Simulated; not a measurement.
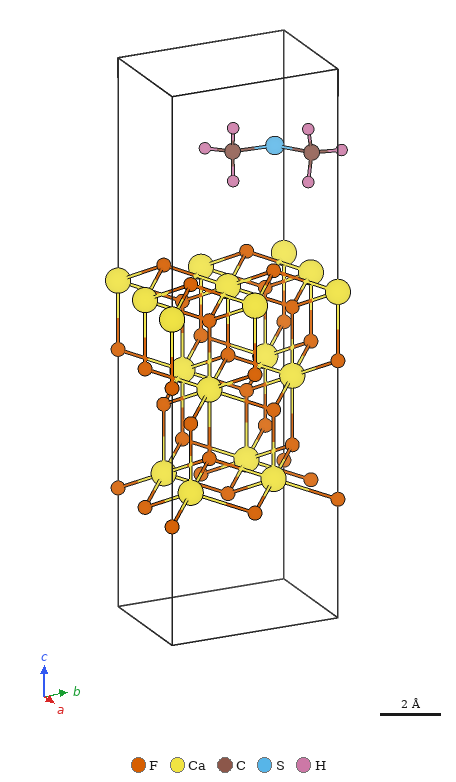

*The input geometry (ball-and-stick view of the cell of the calculation, with the vacuum cut short, seen slightly off an axis). An atom can appear more than once, as a periodic image.*

# Geometry relaxation, with input and output: Ca$_{12}$H$_{6}$C$_{2}$SF$_{24}$ (part 1 of 5)

Ca$_{12}$H$_{6}$C$_{2}$SF$_{24}$ (slab, 45 atoms in the cell), computed with DFT PBE+D3(BJ), scalar-relativistic, plane waves, PAW, no spin polarisation.

The structure derives from an entry of the Crystallography Open Database. The input holds or restrains some coordinates. Forces given for the steps count only the free coordinates. It belongs to a series of runs on one base structure; here: 1 Me2S a cell, flat, over a bridge F-F site.

Output:
```
Engine: dft, aarch64-unknown-linux-gnu
Pseudopotentials: kind: paw
Pseudopotential: F, paw, valence charge 7, recommended cutoff 420 eV (normal), F.paw
Pseudopotential: Ca, paw, valence charge 10, recommended cutoff 420 eV (normal), Ca.paw
Pseudopotential: C, paw, valence charge 4, recommended cutoff 420 eV (normal), C.paw
Pseudopotential: S, paw, valence charge 6, recommended cutoff 420 eV (normal), S.paw
Pseudopotential: H, paw, valence charge 1, recommended cutoff 420 eV (normal), H.paw
Functional definition: PBE
  parameter kappa = 0.804
  parameter beta = 0.06672455060314922
  exchange = pbe_x(kappa = kappa, mu = beta*pi^2/3)
  correlation = pbe_c(beta = beta)
Crystal: 45 atoms, lattice volume = 1435.713 Å³
Basis set: ecut = 420 eV, 28059 PW (Γ), exchange–correlation on 108×108×384 points (8 copies of the dense FFT grid, shifted against one another)
Bands: 199, of which v1, the nominal top of the filled ones, is band 154 counted from 1 (153 counted from 0)
Symmetry: 1 space group operations
Space group: P1 (ITA 1), of the structure as read, at distance tolerance 1.1e-4 Å
k-points: 5 of 9 (time reversal used)
Non-local potential: F, projectors of the file, l = 0: 2, l = 1: 2, l = 2: 1
Non-local potential: Ca, projectors of the file, l = 0: 3, l = 1: 2, l = 2: 2
Non-local potential: C, projectors of the file, l = 0: 2, l = 1: 2, l = 2: 1
Non-local potential: S, projectors of the file, l = 0: 2, l = 1: 2, l = 2: 2
Non-local potential: H, projectors of the file, l = 0: 2, l = 1: 1
PAW form: soft (Blöchl's): semilocal exchange-correlation on the pseudo side does not see the compensation charge
PAW one-centre angular grid: F, 110 points (default); XC on 64 Gauss nodes
PAW one-centre angular grid: Ca, 110 points (default); XC on 64 Gauss nodes
PAW one-centre angular grid: C, 110 points (default); XC on 64 Gauss nodes
PAW one-centre angular grid: S, 110 points (default); XC on 64 Gauss nodes
PAW one-centre angular grid: H, 110 points (default); XC on 64 Gauss nodes
Initial density: superposition of atomic densities (neutral atoms: chi_scale 0, normalization atom), corrected by the library's trained network
Initial wavefunctions: pseudopotential atomic-orbital guess
Functional: x = pbe(κ = 0.804, μ = 0.2195149727645171), c = pbe(β = 0.06672455060314922)
SCF iter   1: F=—  HF=-42780.615579 eV  |F-HF|=—  |Δ(HF+E_count)|=         —  Δρ=1.10e-3  dr2=4.56e-2  ethr=1.77e-3  p=0.006 e·Å  D=7.49e-4 V/Å  ΔV_dip=-0.02 eV  dr2_dipole=8.20e-4  V_vac-E_F(+/−)=3.55/3.57 eV  ⟨swp⟩=9.2  Hψ=4795  notcnv=0  defer=128
efield: sawtooth ramp at fractional position 0.9819 (placed from the atoms, in the widest stretch of the axis that holds none; the zero of the levels goes with the place), width 0.0400; the density the first Hamiltonian is built on has a dipole p = 0.006 e·Å; the dipole correction subtracts the counter field D = 7.49e-4 V/Å, which shifts the + side's vacuum level by -0.02 eV against the − side's; the planar-averaged density in the ramp window peaks in size at 9.0e-6 e/Å³
preconditioner: auto → Resta (q_TF=auto, 2.111 Å⁻¹)  ε∞=1.9  [insulator: Δε(μ)=4.142 eV  Ē_g=17.258 eV  σ=0.050 eV  W_gap=1.00  n_scr=240 (ndim 8)  ℏωp=16.5 eV  f_vac=0.587  D(μ)=0.00/eV (n_scr^D=0)  ε∞_Penn≈1.9  vacuum switching on, ρ_ref=2.2e-2 e/Å³]
SCF iter   2: F=—  HF=-42780.631233 eV  |F-HF|=—  |Δ(HF+E_count)|=   1.57e-2  Δρ=7.78e-4  dr2=9.67e-3  ethr=1.48e-5  p=-0.015 e·Å  D=-1.94e-3 V/Å  ΔV_dip=0.05 eV  dr2_dipole=7.35e-5  V_vac-E_F(+/−)=3.42/3.36 eV  ⟨swp⟩=3.0  Hψ=1883  notcnv=0  defer=201
SCF iter   3: F=—  HF=-42780.633277 eV  |F-HF|=—  |Δ(HF+E_count)|=   2.04e-3  Δρ=4.48e-4  dr2=2.34e-3  ethr=3.14e-6  p=-0.020 e·Å  D=-2.48e-3 V/Å  ΔV_dip=0.07 eV  dr2_dipole=8.20e-6  V_vac-E_F(+/−)=3.38/3.31 eV  ⟨swp⟩=2.0  Hψ=1482  notcnv=0  defer=201
SCF iter   4: F=—  HF=-42780.633733 eV  |F-HF|=—  |Δ(HF+E_count)|=   4.56e-4  Δρ=9.91e-5  dr2=1.44e-4  ethr=7.59e-7  p=-0.021 e·Å  D=-2.61e-3 V/Å  ΔV_dip=0.07 eV  dr2_dipole=1.87e-7  V_vac-E_F(+/−)=3.36/3.28 eV  ⟨swp⟩=2.2  Hψ=1544  notcnv=0  defer=202
SCF iter   5: F=—  HF=-42780.633871 eV  |F-HF|=—  |Δ(HF+E_count)|=   1.38e-4  Δρ=4.17e-5  dr2=1.81e-5  ethr=4.68e-8  p=-0.021 e·Å  D=-2.59e-3 V/Å  ΔV_dip=0.07 eV  dr2_dipole=2.80e-8  V_vac-E_F(+/−)=3.35/3.28 eV  ⟨swp⟩=2.4  Hψ=1221  notcnv=0  defer=202
SCF iter   6: F=-42780.633871 eV  HF=-42780.633870 eV  |F-HF|=1.04e-6  |Δ(HF+E_count)|=   5.41e-7  Δρ=1.57e-5  dr2=2.16e-6  ethr=5.86e-9  p=-0.020 e·Å  D=-2.56e-3 V/Å  ΔV_dip=0.07 eV  dr2_dipole=8.66e-9  V_vac-E_F(+/−)=3.35/3.28 eV  ⟨swp⟩=32.4  Hψ=12858  notcnv=0
SCF 1 converged in 6 iterations: F = -42780.633871 eV  dr2 = 2.16e-6
  greatest PAW one-centre occupation: 0.995 electrons in one spin orbital (limit 2), on the Ca atom at site 17 (counted from 0), in its partial waves of l = 0
relax step   1: F+E_penalty+E_count = -42780.63387118 eV  Δ(F+E_penalty+E_count) = +0.000e0 eV  max|allowed force component| = 4.992e-1 eV/Å  Δτ_max = 0.0000 Å  (6 SCF iters, dr2 threshold 4.00e-5 eV, accepted)
Initial density: handed on by an earlier stage of this run
Initial wavefunctions: those handed on with the density
iter 1 solved again at ethr=9.46e-5 eV; its pass at ethr=3.10e-3 eV (dr2=2.91e-1 eV) is discarded
SCF iter   1: F=—  HF=-42780.765258 eV  |F-HF|=—  |Δ(HF+E_count)|=         —  Δρ=6.69e-3  dr2=3.04e-1  ethr=9.46e-5  p=-0.020 e·Å  D=-2.56e-3 V/Å  ΔV_dip=0.07 eV  dr2_dipole=7.79e-4  V_vac-E_F(+/−)=3.36/3.29 eV  ⟨swp⟩=2.0  Hψ=3733  notcnv=0  defer=198
efield: sawtooth ramp at fractional position 0.9819 (handed on by an earlier solve), width 0.0400; the density the first Hamiltonian is built on has a dipole p = -0.020 e·Å; the dipole correction subtracts the counter field D = -2.56e-3 V/Å, which shifts the + side's vacuum level by +0.07 eV against the − side's; the planar-averaged density in the ramp window peaks in size at 5.4e-7 e/Å³
preconditioner: auto → Resta (q_TF=auto, 2.111 Å⁻¹)  ε∞=1.9  [insulator: Δε(μ)=3.927 eV  Ē_g=17.243 eV  σ=0.050 eV  W_gap=1.00  n_scr=240 (ndim 8)  ℏωp=16.5 eV  f_vac=0.586  D(μ)=0.00/eV (n_scr^D=0)  ε∞_Penn≈1.9  vacuum switching on, ρ_ref=2.2e-2 e/Å³]
SCF iter   2: F=—  HF=-42780.716133 eV  |F-HF|=—  |Δ(HF+E_count)|=   4.91e-2  Δρ=3.26e-3  dr2=6.37e-2  ethr=9.46e-5  p=0.018 e·Å  D=2.31e-3 V/Å  ΔV_dip=-0.06 eV  dr2_dipole=1.50e-4  V_vac-E_F(+/−)=3.32/3.39 eV  ⟨swp⟩=2.2  Hψ=1226  notcnv=0  defer=198
SCF iter   3: F=—  HF=-42780.711070 eV  |F-HF|=—  |Δ(HF+E_count)|=   5.06e-3  Δρ=5.00e-4  dr2=2.40e-3  ethr=2.07e-5  p=0.051 e·Å  D=6.37e-3 V/Å  ΔV_dip=-0.18 eV  dr2_dipole=1.84e-7  V_vac-E_F(+/−)=3.25/3.42 eV  ⟨swp⟩=2.2  Hψ=1576  notcnv=0  defer=198
SCF iter   4: F=—  HF=-42780.710759 eV  |F-HF|=—  |Δ(HF+E_count)|=   3.10e-4  Δρ=2.22e-4  dr2=4.47e-4  ethr=7.80e-7  p=0.052 e·Å  D=6.55e-3 V/Å  ΔV_dip=-0.18 eV  dr2_dipole=4.82e-10  V_vac-E_F(+/−)=3.25/3.43 eV  ⟨swp⟩=2.2  Hψ=1459  notcnv=0  defer=198
SCF iter   5: F=—  HF=-42780.710680 eV  |F-HF|=—  |Δ(HF+E_count)|=   7.96e-5  Δρ=4.28e-5  dr2=1.93e-5  ethr=1.45e-7  p=0.052 e·Å  D=6.56e-3 V/Å  ΔV_dip=-0.18 eV  dr2_dipole=6.06e-10  V_vac-E_F(+/−)=3.25/3.43 eV  ⟨swp⟩=2.0  Hψ=1437  notcnv=0  defer=198
SCF iter   6: F=-42780.710684 eV  HF=-42780.710684 eV  |F-HF|=3.98e-7  |Δ(HF+E_count)|=   3.81e-6  Δρ=1.35e-5  dr2=1.99e-6  ethr=5.06e-9  p=0.052 e·Å  D=6.57e-3 V/Å  ΔV_dip=-0.18 eV  dr2_dipole=1.69e-10  V_vac-E_F(+/−)=3.25/3.43 eV  ⟨swp⟩=22.8  Hψ=11145  notcnv=0
SCF 2 converged in 6 iterations: F = -42780.710684 eV  dr2 = 1.99e-6
[... from here on the iterations of each SCF are left out, up to the last one ...]
relax step   2: F+E_penalty+E_count = -42780.71068414 eV  Δ(F+E_penalty+E_count) = -7.681e-2 eV  max|allowed force component| = 2.854e-1 eV/Å  Δτ_max = 0.1943 Å  (6 SCF iters, dr2 threshold 1.56e-5 eV, accepted)
[... from here on the SCF iterations and repeated set-up lines of each step are left out, up to the last step ...]
SCF 3 converged in 6 iterations: F = -42780.752111 eV  dr2 = 1.58e-6
relax step   3: F+E_penalty+E_count = -42780.75211118 eV  Δ(F+E_penalty+E_count) = -4.143e-2 eV  max|allowed force component| = 3.788e-1 eV/Å  Δτ_max = 0.1949 Å  (6 SCF iters, dr2 threshold 5.09e-6 eV, accepted)
SCF 4 converged in 5 iterations: F = -42780.777079 eV  dr2 = 2.35e-5
relax step   4: F+E_penalty+E_count = -42780.77707943 eV  Δ(F+E_penalty+E_count) = -2.497e-2 eV  max|allowed force component| = 3.811e-1 eV/Å  Δτ_max = 0.1947 Å  (5 SCF iters, dr2 threshold 4.69e-5 eV, accepted)
SCF 5 converged in 5 iterations: F = -42780.793581 eV  dr2 = 1.42e-5
relax step   5: F+E_penalty+E_count = -42780.79358094 eV  Δ(F+E_penalty+E_count) = -1.650e-2 eV  max|allowed force component| = 2.647e-1 eV/Å  Δτ_max = 0.1388 Å  (5 SCF iters, dr2 threshold 1.00e-4 eV, accepted)
SCF 6 converged in 5 iterations: F = -42780.808717 eV  dr2 = 2.97e-5
relax step   6: F+E_penalty+E_count = -42780.80871686 eV  Δ(F+E_penalty+E_count) = -1.514e-2 eV  max|allowed force component| = 1.491e-1 eV/Å  Δτ_max = 0.1951 Å  (5 SCF iters, dr2 threshold 3.38e-5 eV, accepted)
SCF 7 converged in 6 iterations: F = -42780.820953 eV  dr2 = 3.30e-6
relax step   7: F+E_penalty+E_count = -42780.82095318 eV  Δ(F+E_penalty+E_count) = -1.224e-2 eV  max|allowed force component| = 1.529e-1 eV/Å  Δτ_max = 0.1950 Å  (6 SCF iters, dr2 threshold 7.05e-6 eV, accepted)
SCF 8 converged in 6 iterations: F = -42780.833770 eV  dr2 = 2.52e-6
relax step   8: F+E_penalty+E_count = -42780.83377048 eV  Δ(F+E_penalty+E_count) = -1.282e-2 eV  max|allowed force component| = 1.532e-1 eV/Å  Δτ_max = 0.1950 Å  (6 SCF iters, dr2 threshold 7.42e-6 eV, accepted)
SCF 9 converged in 5 iterations: F = -42780.846881 eV  dr2 = 1.45e-5
relax step   9: F+E_penalty+E_count = -42780.84688108 eV  Δ(F+E_penalty+E_count) = -1.311e-2 eV  max|allowed force component| = 1.438e-1 eV/Å  Δτ_max = 0.1996 Å  (5 SCF iters, dr2 threshold 2.35e-5 eV, accepted)
SCF 10 converged in 5 iterations: F = -42780.859600 eV  dr2 = 9.99e-6
relax step  10: F+E_penalty+E_count = -42780.85959951 eV  Δ(F+E_penalty+E_count) = -1.272e-2 eV  max|allowed force component| = 1.664e-1 eV/Å  Δτ_max = 0.1952 Å  (5 SCF iters, dr2 threshold 1.82e-5 eV, accepted)
SCF 11 converged in 5 iterations: F = -42780.873031 eV  dr2 = 2.12e-5
relax step  11: F+E_penalty+E_count = -42780.87303099 eV  Δ(F+E_penalty+E_count) = -1.343e-2 eV  max|allowed force component| = 1.254e-1 eV/Å  Δτ_max = 0.1980 Å  (5 SCF iters, dr2 threshold 2.44e-5 eV, accepted)
SCF 12 converged in 6 iterations: F = -42780.884686 eV  dr2 = 2.88e-6
relax step  12: F+E_penalty+E_count = -42780.88468558 eV  Δ(F+E_penalty+E_count) = -1.165e-2 eV  max|allowed force component| = 8.123e-2 eV/Å  Δτ_max = 0.1932 Å  (6 SCF iters, dr2 threshold 8.94e-6 eV, accepted)
SCF 13 converged in 6 iterations: F = -42780.895237 eV  dr2 = 1.73e-6
relax step  13: F+E_penalty+E_count = -42780.89523678 eV  Δ(F+E_penalty+E_count) = -1.055e-2 eV  max|allowed force component| = 1.377e-1 eV/Å  Δτ_max = 0.1950 Å  (6 SCF iters, dr2 threshold 2.77e-6 eV, accepted)
SCF 14 converged in 6 iterations: F = -42780.904127 eV  dr2 = 1.85e-6
relax step  14: F+E_penalty+E_count = -42780.90412727 eV  Δ(F+E_penalty+E_count) = -8.890e-3 eV  max|allowed force component| = 1.619e-1 eV/Å  Δτ_max = 0.1950 Å  (6 SCF iters, dr2 threshold 7.96e-6 eV, accepted)
SCF 15 converged in 5 iterations: F = -42780.911672 eV  dr2 = 1.85e-5
relax step  15: F+E_penalty+E_count = -42780.91167211 eV  Δ(F+E_penalty+E_count) = -7.545e-3 eV  max|allowed force component| = 2.025e-1 eV/Å  Δτ_max = 0.1949 Å  (5 SCF iters, dr2 threshold 2.62e-5 eV, accepted)
SCF 16 converged in 5 iterations: F = -42780.918265 eV  dr2 = 1.39e-5
relax step  16: F+E_penalty+E_count = -42780.91826466 eV  Δ(F+E_penalty+E_count) = -6.593e-3 eV  max|allowed force component| = 2.264e-1 eV/Å  Δτ_max = 0.1946 Å  (5 SCF iters, dr2 threshold 4.10e-5 eV, accepted)
SCF 17 converged in 5 iterations: F = -42780.922611 eV  dr2 = 2.40e-5
relax step  17: F+E_penalty+E_count = -42780.92261074 eV  Δ(F+E_penalty+E_count) = -4.346e-3 eV  max|allowed force component| = 2.383e-1 eV/Å  Δτ_max = 0.1945 Å  (5 SCF iters, dr2 threshold 5.12e-5 eV, accepted)
SCF 18 converged in 5 iterations: F = -42780.924945 eV  dr2 = 8.75e-6
relax step  18: F+E_penalty+E_count = -42780.92494542 eV  Δ(F+E_penalty+E_count) = -2.335e-3 eV  max|allowed force component| = 2.259e-1 eV/Å  Δτ_max = 0.1064 Å  (5 SCF iters, dr2 threshold 5.68e-5 eV, accepted)
SCF 19 converged in 5 iterations: F = -42780.927413 eV  dr2 = 1.01e-5
relax step  19: F+E_penalty+E_count = -42780.92741291 eV  Δ(F+E_penalty+E_count) = -2.467e-3 eV  max|allowed force component| = 1.926e-1 eV/Å  Δτ_max = 0.1081 Å  (5 SCF iters, dr2 threshold 4.59e-5 eV, accepted)
SCF 20 converged in 5 iterations: F = -42780.929610 eV  dr2 = 8.24e-6
relax step  20: F+E_penalty+E_count = -42780.92961015 eV  Δ(F+E_penalty+E_count) = -2.197e-3 eV  max|allowed force component| = 1.274e-1 eV/Å  Δτ_max = 0.0932 Å  (5 SCF iters, dr2 threshold 2.69e-5 eV, accepted)
SCF 21 converged in 7 iterations: F = -42780.930890 eV  dr2 = 3.34e-8
relax step  21: F+E_penalty+E_count = -42780.93089016 eV  Δ(F+E_penalty+E_count) = -1.280e-3 eV  max|allowed force component| = 2.653e-2 eV/Å  Δτ_max = 0.0803 Å  (7 SCF iters, dr2 threshold 7.11e-6 eV, accepted)
SCF 22 converged in 3 iterations: F = -42780.930890 eV  dr2 = 5.84e-8
relax step  22: F+E_penalty+E_count = -42780.93089015 eV  Δ(F+E_penalty+E_count) = +1.211e-8 eV  max|allowed force component| = 2.660e-2 eV/Å  Δτ_max = 0.0000 Å  (3 SCF iters, accepted)
SCF 23 converged in 7 iterations: F = -42780.931190 eV  dr2 = 9.08e-9
relax step  23: F+E_penalty+E_count = -42780.93118985 eV  Δ(F+E_penalty+E_count) = -2.997e-4 eV  max|allowed force component| = 2.224e-2 eV/Å  Δτ_max = 0.0547 Å  (7 SCF iters, accepted)
SCF iter   1: F=—  HF=-42780.946583 eV  |F-HF|=—  |Δ(HF+E_count)|=         —  Δρ=3.44e-3  dr2=7.84e-2  ethr=2.55e-4  p=0.145 e·Å  D=1.83e-2 V/Å  ΔV_dip=-0.51 eV  dr2_dipole=1.13e-6  V_vac-E_F(+/−)=3.14/3.64 eV  ⟨swp⟩=5.0  Hψ=2062  notcnv=0  defer=201
efield: sawtooth ramp at fractional position 0.9819 (handed on by an earlier solve), width 0.0400; the density the first Hamiltonian is built on has a dipole p = 0.145 e·Å; the dipole correction subtracts the counter field D = 1.83e-2 V/Å, which shifts the + side's vacuum level by -0.51 eV against the − side's; the planar-averaged density in the ramp window peaks in size at 3.1e-7 e/Å³
preconditioner: auto → Resta (q_TF=auto, 2.111 Å⁻¹)  ε∞=1.9  [insulator: Δε(μ)=4.353 eV  Ē_g=17.226 eV  σ=0.050 eV  W_gap=1.00  n_scr=240 (ndim 8)  ℏωp=16.5 eV  f_vac=0.589  D(μ)=0.00/eV (n_scr^D=0)  ε∞_Penn≈1.9  vacuum switching on, ρ_ref=2.2e-2 e/Å³]
SCF iter   2: F=—  HF=-42780.932550 eV  |F-HF|=—  |Δ(HF+E_count)|=   1.40e-2  Δρ=1.64e-3  dr2=1.55e-2  ethr=2.54e-5  p=0.146 e·Å  D=1.84e-2 V/Å  ΔV_dip=-0.51 eV  dr2_dipole=1.46e-7  V_vac-E_F(+/−)=3.14/3.65 eV  ⟨swp⟩=2.0  Hψ=1560  notcnv=0  defer=201
SCF iter   3: F=—  HF=-42780.931044 eV  |F-HF|=—  |Δ(HF+E_count)|=   1.51e-3  Δρ=1.46e-4  dr2=1.45e-4  ethr=5.04e-6  p=0.147 e·Å  D=1.86e-2 V/Å  ΔV_dip=-0.51 eV  dr2_dipole=3.57e-9  V_vac-E_F(+/−)=3.14/3.65 eV  ⟨swp⟩=3.0  Hψ=1225  notcnv=0  defer=201
SCF iter   4: F=—  HF=-42780.931091 eV  |F-HF|=—  |Δ(HF+E_count)|=   4.70e-5  Δρ=6.27e-5  dr2=4.40e-5  ethr=4.72e-8  p=0.147 e·Å  D=1.85e-2 V/Å  ΔV_dip=-0.51 eV  dr2_dipole=1.84e-8  V_vac-E_F(+/−)=3.14/3.65 eV  ⟨swp⟩=3.0  Hψ=1742  notcnv=0  defer=201
SCF iter   5: F=—  HF=-42780.931308 eV  |F-HF|=—  |Δ(HF+E_count)|=   2.17e-4  Δρ=2.06e-5  dr2=3.41e-6  ethr=1.43e-8  p=0.147 e·Å  D=1.86e-2 V/Å  ΔV_dip=-0.51 eV  dr2_dipole=2.05e-10  V_vac-E_F(+/−)=3.14/3.65 eV  ⟨swp⟩=2.0  Hψ=1726  notcnv=0  defer=201
SCF iter   6: F=—  HF=-42780.931308 eV  |F-HF|=—  |Δ(HF+E_count)|=   2.57e-7  Δρ=6.38e-6  dr2=3.21e-7  ethr=1.11e-9  p=0.147 e·Å  D=1.86e-2 V/Å  ΔV_dip=-0.51 eV  dr2_dipole=1.77e-11  V_vac-E_F(+/−)=3.14/3.65 eV  ⟨swp⟩=2.0  Hψ=1416  notcnv=0  defer=201
SCF iter   7: F=-42780.931309 eV  HF=-42780.931309 eV  |F-HF|=1.61e-8  |Δ(HF+E_count)|=   2.13e-7  Δρ=2.16e-6  dr2=3.37e-8  ethr=3.25e-11  p=0.147 e·Å  D=1.86e-2 V/Å  ΔV_dip=-0.51 eV  dr2_dipole=3.10e-11  V_vac-E_F(+/−)=3.14/3.65 eV  ⟨swp⟩=20.8  Hψ=8693  notcnv=0
SCF 24 converged in 7 iterations: F = -42780.931309 eV  dr2 = 3.37e-8
relax step  24: F+E_penalty+E_count = -42780.93130871 eV  Δ(F+E_penalty+E_count) = -1.189e-4 eV  max|allowed force component| = 2.729e-2 eV/Å  Δτ_max = 0.0788 Å  (7 SCF iters, accepted)
```

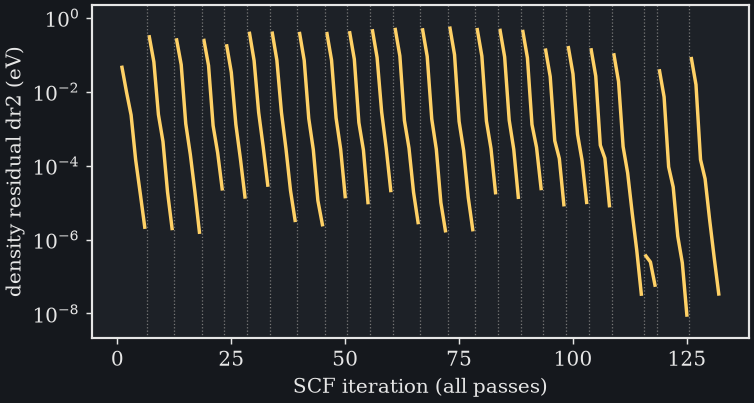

*Convergence of the self-consistent field: density residual dr2 against the SCF iteration. The dotted lines part the SCF passes of the relaxation: geometry steps, rejected trials and re-solves on a re-selected basis.*

The 24 passes take 3 to 7 iterations each, 132 in all.

Timing: the PBE+D3(BJ) relaxation behind this (45 atoms in its input) took 23 min on 4 threads of Arm Neoverse V2, with a peak memory of 5.2 GiB. Launch command: `dft run input.yaml --threads 4 --pin off --max-ram 10240MiB --backend cpu --events-out ev --progress --plain --runs-dir out`. The host was shared, and the program was a development build.
